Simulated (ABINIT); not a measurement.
Run report: AlN, dielectric calculation (part 2 of 2)

Continued. System: AlN (Fm-3m, 2 atoms in the cell). Method: Kohn-Sham DFT of a periodic cell, PBE, PseudoDojo NC SR PBE v0.4.1 standard, no spin polarisation (ABINIT 10.8.3); cutoff 952.4 eV, 6×6×6 k-mesh, fixed occupations. The structure derives from a Materials Project entry.

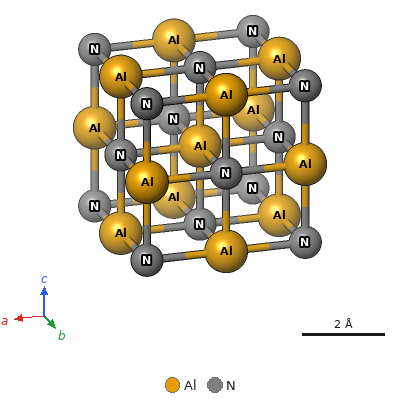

Figure 1. The structure as given in the input (ball-and-stick view of the cell 4 times as large as that of the calculation, set on its symmetry axes, seen at an oblique angle). An atom can appear more than once, as a periodic image.

**Log, continued**
```
--------------------------------------------------------------------------------

 Initialisation of the first-order wave-functions :
  ireadwf=   0

--- !BeginCycle
iteration_state: {dtset: 2, }
solver: {iscf: -3, nstep: 80, nline: 4, wfoptalg: 0, }
tolerances: {tolwfr: 1.00E-18, }
...

     iter   2DEtotal(Ha)        deltaE(Ha) residm    vres2
-ETOT  1  -16.145476085584     -1.615E+01 4.975E-01 0.000E+00
 ETOT  2  -16.201291330050     -5.582E-02 3.454E-02 0.000E+00
 ETOT  3  -16.201871896171     -5.806E-04 2.443E-04 0.000E+00
 ETOT  4  -16.201881211214     -9.315E-06 1.950E-05 0.000E+00
 ETOT  5  -16.201881397590     -1.864E-07 2.203E-07 0.000E+00
 ETOT  6  -16.201881401947     -4.356E-09 1.717E-08 0.000E+00
 ETOT  7  -16.201881402060     -1.132E-10 2.551E-10 0.000E+00
 ETOT  8  -16.201881402063     -3.215E-12 1.705E-11 0.000E+00
 ETOT  9  -16.201881402063     -8.171E-14 3.195E-13 0.000E+00
 ETOT 10  -16.201881402063     -2.132E-14 1.920E-14 0.000E+00
 ETOT 11  -16.201881402063     -3.553E-15 3.995E-16 0.000E+00
 ETOT 12  -16.201881402063      7.105E-15 2.330E-17 0.000E+00
 ETOT 13  -16.201881402063      0.000E+00 9.948E-19 0.000E+00

 At SCF step   13   max residual=  9.95E-19 < tolwfr=  1.00E-18 =>converged.
================================================================================

 ----iterations are completed or convergence reached----

 Mean square residual over all n,k,spin=   52.348E-20; max=  99.477E-20
 dfpt_looppert : ek2=    3.2049420040E+01
          f-sum rule ratio=    1.0000239422E+00
 Expectation of eigenvalue derivatives (hartree) for nkpt= 432  k points:
  (in case of degenerate eigenvalues, averaged derivative)
 kpt#   1, nband=  4, wtk=  0.00231, kpt= -0.0833 -0.1667  0.0000 (reduced coord)
  -0.04021   -0.10690    0.13510    0.19857
 prteigrs : prtvol=0 or 1, do not print more k-points.

 2DEtotal=   -0.1620188140E+02 Ha. Also 2DEtotal=   -0.440875652743E+03 eV
    (  non-var. 2DEtotal :   -1.6201881401E+01 Ha)

--------------------------------------------------------------------------------
 Perturbation wavevector (in red.coord.)   0.000000  0.000000  0.000000
 Perturbation : derivative vs k along direction   2
 The set of symmetries contains only one element for this perturbation.
 symkpt : not enough symmetry to change the number of k points.

--------------------------------------------------------------------------------

--------------------------------------------------------------------------------

 Initialisation of the first-order wave-functions :
  ireadwf=   0

--- !BeginCycle
iteration_state: {dtset: 2, }
solver: {iscf: -3, nstep: 80, nline: 4, wfoptalg: 0, }
tolerances: {tolwfr: 1.00E-18, }
...

     iter   2DEtotal(Ha)        deltaE(Ha) residm    vres2
-ETOT  1  -16.145476085366     -1.615E+01 4.975E-01 0.000E+00
 ETOT  2  -16.201291329832     -5.582E-02 3.454E-02 0.000E+00
 ETOT  3  -16.201871895953     -5.806E-04 2.443E-04 0.000E+00
 ETOT  4  -16.201881210996     -9.315E-06 1.950E-05 0.000E+00
 ETOT  5  -16.201881397372     -1.864E-07 2.203E-07 0.000E+00
 ETOT  6  -16.201881401728     -4.356E-09 1.717E-08 0.000E+00
 ETOT  7  -16.201881401841     -1.132E-10 2.551E-10 0.000E+00
 ETOT  8  -16.201881401845     -3.247E-12 1.705E-11 0.000E+00
 ETOT  9  -16.201881401845     -7.816E-14 3.195E-13 0.000E+00
 ETOT 10  -16.201881401845     -3.553E-15 1.920E-14 0.000E+00
 ETOT 11  -16.201881401845      0.000E+00 3.995E-16 0.000E+00
 ETOT 12  -16.201881401845      0.000E+00 2.330E-17 0.000E+00
 ETOT 13  -16.201881401845      0.000E+00 9.956E-19 0.000E+00

 At SCF step   13   max residual=  9.96E-19 < tolwfr=  1.00E-18 =>converged.
================================================================================

 ----iterations are completed or convergence reached----

 Mean square residual over all n,k,spin=   52.323E-20; max=  99.565E-20
 dfpt_looppert : ek2=    3.2049420040E+01
          f-sum rule ratio=    1.0000239422E+00
 Expectation of eigenvalue derivatives (hartree) for nkpt= 432  k points:
  (in case of degenerate eigenvalues, averaged derivative)
 kpt#   1, nband=  4, wtk=  0.00231, kpt= -0.0833 -0.1667  0.0000 (reduced coord)
  -0.19935    0.70640    0.13357    0.08554
 prteigrs : prtvol=0 or 1, do not print more k-points.

 2DEtotal=   -0.1620188140E+02 Ha. Also 2DEtotal=   -0.440875652737E+03 eV
    (  non-var. 2DEtotal :   -1.6201881401E+01 Ha)

--------------------------------------------------------------------------------
 Perturbation wavevector (in red.coord.)   0.000000  0.000000  0.000000
 Perturbation : derivative vs k along direction   3
 The set of symmetries contains only one element for this perturbation.
 symkpt : not enough symmetry to change the number of k points.

--------------------------------------------------------------------------------

--------------------------------------------------------------------------------

 Initialisation of the first-order wave-functions :
  ireadwf=   0

--- !BeginCycle
iteration_state: {dtset: 2, }
solver: {iscf: -3, nstep: 80, nline: 4, wfoptalg: 0, }
tolerances: {tolwfr: 1.00E-18, }
...

     iter   2DEtotal(Ha)        deltaE(Ha) residm    vres2
-ETOT  1  -16.145476085148     -1.615E+01 4.975E-01 0.000E+00
 ETOT  2  -16.201291329613     -5.582E-02 3.454E-02 0.000E+00
 ETOT  3  -16.201871895734     -5.806E-04 2.443E-04 0.000E+00
 ETOT  4  -16.201881210778     -9.315E-06 1.950E-05 0.000E+00
 ETOT  5  -16.201881397153     -1.864E-07 2.203E-07 0.000E+00
 ETOT  6  -16.201881401510     -4.356E-09 1.717E-08 0.000E+00
 ETOT  7  -16.201881401623     -1.131E-10 2.551E-10 0.000E+00
 ETOT  8  -16.201881401626     -3.208E-12 1.705E-11 0.000E+00
 ETOT  9  -16.201881401626     -9.948E-14 3.195E-13 0.000E+00
 ETOT 10  -16.201881401626      1.421E-14 1.920E-14 0.000E+00
 ETOT 11  -16.201881401626     -1.066E-14 3.995E-16 0.000E+00
 ETOT 12  -16.201881401626      7.105E-15 2.330E-17 0.000E+00
 ETOT 13  -16.201881401626      0.000E+00 9.948E-19 0.000E+00

 At SCF step   13   max residual=  9.95E-19 < tolwfr=  1.00E-18 =>converged.
================================================================================

 ----iterations are completed or convergence reached----

 Mean square residual over all n,k,spin=   52.347E-20; max=  99.477E-20
 dfpt_looppert : ek2=    3.2049420040E+01
          f-sum rule ratio=    1.0000239422E+00
 Expectation of eigenvalue derivatives (hartree) for nkpt= 432  k points:
  (in case of degenerate eigenvalues, averaged derivative)
 kpt#   1, nband=  4, wtk=  0.00231, kpt= -0.0833 -0.1667  0.0000 (reduced coord)
   0.11978   -0.29975   -0.13434   -0.14205
 prteigrs : prtvol=0 or 1, do not print more k-points.

 2DEtotal=   -0.1620188140E+02 Ha. Also 2DEtotal=   -0.440875652731E+03 eV
    (  non-var. 2DEtotal :   -1.6201881401E+01 Ha)
================================================================================

 ---- first-order wavefunction calculations are completed ----

 Total localisation tensor (bohr^2) in cartesian coordinates
  WARNING : still subject to testing - especially symmetries.
      direction              matrix element
   alpha     beta       real part   imaginary part
     1        1       1.4425006943    0.0000000000
     1        2       0.7212503472   -0.0000000000
     1        3       0.7212503472    0.0000000000
     2        1       0.7212503472   -0.0000000000
     2        2       1.4425006943   -0.0000000000
     2        3       0.7212503472   -0.0000000000
     3        1       0.7212503472    0.0000000000
     3        2       0.7212503472   -0.0000000000
     3        3       1.4425006944    0.0000000000

 respfn : d/dk was computed, but no 2DTE, so no DDB output.

================================================================================
== DATASET  3 ==================================================================

--- !DatasetInfo
iteration_state: {dtset: 3, }
dimensions: {natom: 2, nkpt: 432, mband: 4, nsppol: 1, nspinor: 1, nspden: 1, mpw: 1131, }
cutoff_energies: {ecut:  35.0, pawecutdg:  -1.0, }
electrons: {nelect:   8.00000000E+00, charge:   0.00000000E+00, occopt:   1.00000000E+00, tsmear:   1.00000000E-02, }
meta: {optdriver: 1, rfelfd: 3, }
...

 mkfilename : getwfk/=0, take file _WFK from output of DATASET   1.

 mkfilename : getddk/=0, take file _1WF from output of DATASET   2.

 Exchange-correlation functional for the present dataset will be:
  GGA: Perdew-Burke-Ernzerhof functional - ixc=11
  J.P.Perdew, K.Burke, M.Ernzerhof, PRL 77, 3865 (1996)

 Real(R)+Recip(G) space primitive vectors, cartesian coordinates (Bohr,Bohr^-1):
 R(1)=  0.0000000  3.8446818  3.8446818  G(1)= -0.1300498  0.1300498  0.1300498
 R(2)=  3.8446818  0.0000000  3.8446818  G(2)=  0.1300498 -0.1300498  0.1300498
 R(3)=  3.8446818  3.8446818  0.0000000  G(3)=  0.1300498  0.1300498 -0.1300498
 Unit cell volume ucvol=  1.1366093E+02 bohr^3
 Angles (23,13,12)=  6.00000000E+01  6.00000000E+01  6.00000000E+01 degrees
 setup1 : take into account q-point for computing boxcut.

 getcut: wavevector=  0.0000  0.0000  0.0000  ngfft=  30  30  30
         ecut(hartree)=     35.000   => boxcut(ratio)=   2.07410
--------------------------------------------------------------------------------

 ==>  initialize data related to q vector <==

 The list of irreducible perturbations for this q vector is:
    1)    idir= 1    ipert=   4

================================================================================

 The perturbation idir=   2  ipert=   4 is
 symmetric of a previously calculated perturbation.
 So, its SCF calculation is not needed.

 The perturbation idir=   3  ipert=   4 is
 symmetric of a previously calculated perturbation.
 So, its SCF calculation is not needed.

--------------------------------------------------------------------------------
 Perturbation wavevector (in red.coord.)   0.000000  0.000000  0.000000
 Perturbation : homogeneous electric field along direction   1
 The set of symmetries contains only one element for this perturbation.
 symkpt : not enough symmetry to change the number of k points.

--------------------------------------------------------------------------------

--------------------------------------------------------------------------------

 Initialisation of the first-order wave-functions :
  ireadwf=   0

--- !BeginCycle
iteration_state: {dtset: 3, }
solver: {iscf: 7, nstep: 80, nline: 4, wfoptalg: 0, }
tolerances: {tolvrs: 1.00E-08, }
...

     iter   2DEtotal(Ha)        deltaE(Ha) residm    vres2
-ETOT  1  -73.102520323159     -7.310E+01 7.448E+00 3.807E+03
 ETOT  2  -74.467653894897     -1.365E+00 3.232E-01 7.906E+01
 ETOT  3  -74.507410962242     -3.976E-02 7.790E-04 1.912E+00
 ETOT  4  -74.508272017360     -8.611E-04 5.975E-05 1.557E-02
 ETOT  5  -74.508278497232     -6.480E-06 4.191E-07 4.762E-05
 ETOT  6  -74.508278529448     -3.222E-08 1.596E-08 1.208E-06
 ETOT  7  -74.508278530186     -7.387E-10 1.041E-10 1.514E-08
 ETOT  8  -74.508278530197     -1.022E-11 2.663E-12 4.198E-11

 At SCF step    8       vres2   =  4.20E-11 < tolvrs=  1.00E-08 =>converged.
-open ddk wf file :runo_DS2_1WF7
-open ddk wf file :runo_DS2_1WF8
-open ddk wf file :runo_DS2_1WF9
================================================================================

 ----iterations are completed or convergence reached----

 Mean square residual over all n,k,spin=   38.860E-15; max=  26.629E-13

 2DEtotal=   -0.7450827853E+02 Ha. Also 2DEtotal=   -0.202747354561E+04 eV
    (  non-var. 2DEtotal :   -7.4508278098E+01 Ha)
================================================================================

 ---- first-order wavefunction calculations are completed ----

 ==> Compute Derivative Database <==
 The violation of the charge neutrality conditions
 by the effective charges is as follows :
    atom        electric field
 displacement     direction
       1               1       -0.000189        0.000000
       1               2       -0.000000        0.000000
       1               3       -0.000000        0.000000
       2               1       -0.000000        0.000000
       2               2       -0.000189        0.000000
       2               3        0.000000        0.000000
       3               1        0.000000        0.000000
       3               2        0.000000        0.000000
       3               3       -0.000189        0.000000

 Effective charge tensors after
 imposition of the charge neutrality (if requested by user),
 and eventual restriction to some part :
   atom    displacement
         1         1    2.957130E+00    1.996556E-15    8.517001E-16
         1         2    1.108378E-15    2.957130E+00   -8.384831E-16
         1         3   -1.108378E-15   -1.996556E-15    2.957130E+00
         2         1   -2.957130E+00   -1.996556E-15   -8.517001E-16
         2         2   -1.108378E-15   -2.957130E+00    8.384831E-16
         2         3    1.108378E-15    1.996556E-15   -2.957130E+00
 Now, the imaginary part of the dynamical matrix is zeroed

  Dielectric tensor, in cartesian coordinates,
     j1       j2             matrix element
  dir pert dir pert     real part    imaginary part

   1    4   1    4         5.1124723523        -0.0000000000

   2    4   2    4         5.1124723523        -0.0000000000

   3    4   3    4         5.1124723523        -0.0000000000

  Effective charges, in cartesian coordinates,
  (from electric field response)
   if specified in the inputs, charge neutrality has been imposed
     j1       j2             matrix element
  dir pert dir pert     real part    imaginary part

   1    1   1    4         2.9571304304         0.0000000000
   1    2   1    4        -2.9571304304         0.0000000000

   2    1   2    4         2.9571304304         0.0000000000
   2    2   2    4        -2.9571304304         0.0000000000

   3    1   3    4         2.9571304304         0.0000000000
   3    2   3    4        -2.9571304304         0.0000000000

== END DATASET(S) ==============================================================
================================================================================

 -outvars: echo values of variables after computation  --------
            acell      1.8897261259E+00  1.8897261259E+00  1.8897261259E+00 Bohr
           etotal1    -1.2782369581E+01
           etotal2    -1.6201881402E+01
           etotal3    -7.4508278530E+01
            fcart1    -0.0000000000E+00 -0.0000000000E+00 -0.0000000000E+00
                      -0.0000000000E+00 -0.0000000000E+00 -0.0000000000E+00
            fcart3     0.0000000000E+00  0.0000000000E+00  0.0000000000E+00
                       0.0000000000E+00  0.0000000000E+00  0.0000000000E+00
            rprim      0.0000000000E+00  2.0345180000E+00  2.0345180000E+00
                       2.0345180000E+00  0.0000000000E+00  2.0345180000E+00
                       2.0345180000E+00  2.0345180000E+00  0.0000000000E+00
           strten1     3.8268224577E-05  3.8268224577E-05  3.8268224577E-05
                       0.0000000000E+00  0.0000000000E+00  0.0000000000E+00
           strten3     0.0000000000E+00  0.0000000000E+00  0.0000000000E+00
                       0.0000000000E+00  0.0000000000E+00  0.0000000000E+00
           xangst      2.0345180000E+00  2.0345180000E+00  2.0345180000E+00
                       0.0000000000E+00  0.0000000000E+00  0.0000000000E+00
             xred      5.0000000000E-01  5.0000000000E-01  5.0000000000E-01
                       0.0000000000E+00  0.0000000000E+00  0.0000000000E+00
 Calculation completed.
```

**File anaddb.abo**
```
.Version 10.8.3 of ANADDB
================================================================================

 -outvars_anaddb: echo values of input variables ----------------------

 Flags :
     dieflag         2
 Miscellaneous information :
         asr         1

================================================================================

 read the DDB information and perform some checks

  ==== Info on the Cryst% object ====
 Real(R)+Recip(G) space primitive vectors, cartesian coordinates (Bohr,Bohr^-1):
 R(1)=  0.0000000  3.8446818  3.8446818  G(1)= -0.1300498  0.1300498  0.1300498
 R(2)=  3.8446818  0.0000000  3.8446818  G(2)=  0.1300498 -0.1300498  0.1300498
 R(3)=  3.8446818  3.8446818  0.0000000  G(3)=  0.1300498  0.1300498 -0.1300498
 Unit cell volume ucvol=  1.1366093E+02 bohr^3
 Angles (23,13,12)=  6.00000000E+01  6.00000000E+01  6.00000000E+01 degrees
 Time-reversal symmetry is present
 Reduced atomic positions [iatom, xred, symbol]:
    1)    0.5000000  0.5000000  0.5000000  Al
    2)    0.0000000  0.0000000  0.0000000   N

 DDB file with 3 blocks has been read.

================================================================================

 Dielectric Tensor and Effective Charges

 anaddb : Zero the imaginary part of the Dynamical Matrix at Gamma,
   and impose the ASR on the effective charges

 The violation of the charge neutrality conditions
 by the effective charges is as follows :
    atom        electric field
 displacement     direction
       1               1       -0.000189        0.000000
       1               2       -0.000000        0.000000
       1               3       -0.000000        0.000000
       2               1       -0.000000        0.000000
       2               2       -0.000189        0.000000
       2               3        0.000000        0.000000
       3               1        0.000000        0.000000
       3               2        0.000000        0.000000
       3               3       -0.000189        0.000000

 Effective charge tensors after
 imposition of the charge neutrality (if requested by user),
 and eventual restriction to some part :
   atom    displacement
         1         1    2.957130E+00    4.614928E-17    4.613757E-17
         1         2    4.614928E-17    2.957130E+00   -4.616098E-17
         1         3   -4.614928E-17   -4.614928E-17    2.957130E+00
         2         1   -2.957130E+00   -4.614928E-17   -4.613757E-17
         2         2   -4.614928E-17   -2.957130E+00    4.616098E-17
         2         3    4.614928E-17    4.614928E-17   -2.957130E+00
 Now, the imaginary part of the dynamical matrix is zeroed

================================================================================

 anaddb : the run completed successfully.
```

The run was set up as follows.

**The input**
```
ndtset 3

pp_dirpath "./"
pseudos "Al.upf, N.upf"

acell 3*1.0 Angstrom
rprim
     0.0000000000     2.0345180000     2.0345180000
     2.0345180000     0.0000000000     2.0345180000
     2.0345180000     2.0345180000     0.0000000000
ntypat 2
znucl 13 7
natom 2
typat 1 2
xred
            1/2            1/2            1/2
            0.0            0.0            0.0

ecut 35.0

ngkpt 6 6 6
nshiftk 4
shiftk
     0.5000000000     0.5000000000     0.5000000000
     0.5000000000     0.0000000000     0.0000000000
     0.0000000000     0.5000000000     0.0000000000
     0.0000000000     0.0000000000     0.5000000000

ixc 11

nband 4
occopt 1

nstep 80
diemac 6.0

prteig 0
prtebands 0
prtwf 0
prtden 0
prtpot 0

kptopt1 1
tolvrs1 1.0e-15
prtwf1 1

iscf2 -3
rfelfd2 2
rfdir2 1 1 1
getwfk2 1
kptopt2 2
nqpt2 1
qpt2 0.0 0.0 0.0
tolwfr2 1.0e-18
prtwf2 1

rfelfd3 3
rfdir3 1 1 1
getwfk3 1
getddk3 2
kptopt3 2
nqpt3 1
qpt3 0.0 0.0 0.0
tolvrs3 1.0e-8
```

**File mrgddb.in**
```
merged_DDB
AlN
2
runo_DS1_DDB
runo_DS3_DDB
```

**File anaddb.abi**
```
ddb_filepath "merged_DDB"
output_file "anaddb.abo"
outdata_prefix "ana"
asr 1
chneut 1
dipdip 1
dieflag 2
enunit 0
```

Launched with:
```bash
mpirun --bind-to none -np 4 abinit run.abi > log 2>&1
mrgddb < mrgddb.in > mrgddb.log 2>&1
anaddb anaddb.abi > anaddb.log 2>&1
```

**Key numbers**

| quantity | value |
| --- | --- |
| outcome | converged |
| space group (tolerance 0.01 Å) | Fm-3m (225) |
| electrons treated | 8 |
| free energy | −347.8260 eV |
| Fermi energy | 8.633 eV |
| pressure | −1.13 GPa |
| largest force (length of the vector) | under 0.001 eV/Å |
| ε∞ (xx, yy, zz) | 5.11, 5.11, 5.11 |
| Born charges (mean of the diagonal) | Al1 (2.96 e); N2 (−2.96 e) |
| hardware | 4 threads of Arm Neoverse V2, 24 GiB of memory available, shared host |
